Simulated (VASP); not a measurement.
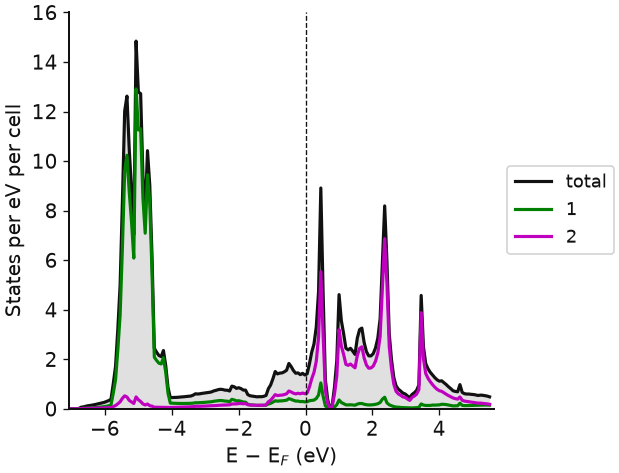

Density of states. Energies are counted from the Fermi level. The partial curves are projected inside the PAW spheres; the rest of the total lies in parts that aren't drawn and between the spheres.

Structure: CsCl-type ScAg, space group Pm-3m, 2 atoms in the cell; cubic a = 3.421 Å.

VASP 6.6.1; PBEsol, VASP PAW PBE potentials, release 64 (Sc_sv, Ag), no spin polarisation, no spin-orbit coupling, 10×10×10 k mesh in the self-consistent step, 520 eV cutoff, Fermi-Dirac smearing of 0.05 eV.

Question: Assign each number in the legend. The candidates: Ag, Sc.

Answer: 1 is Ag; 2 is Sc.

Question: Metal or insulator, and how many states lie at the Fermi level?

Answer: It is a metal. The density of states is about 1.5 per eV and cell at the Fermi level (mean within 0.1 eV) and changes fast nearby: within 0.3 eV it runs from 1.4 to 3.1 per eV and cell.

The density of states was taken on a 15×15×15 mesh with the tetrahedron method. The PAW data sets were made with another functional. The cell comes from a database of computed structures, and whether it is the stable form of this composition wasn't checked.

The VASP run behind this (2 atoms in its input) needed 80 s (wall time) on one MPI rank of Intel Xeon Platinum 8488C (Sapphire Rapids). Launch command: `mpirun -np 1 vasp_std > vasp.out`. The host was shared with other jobs, which can slow a run.
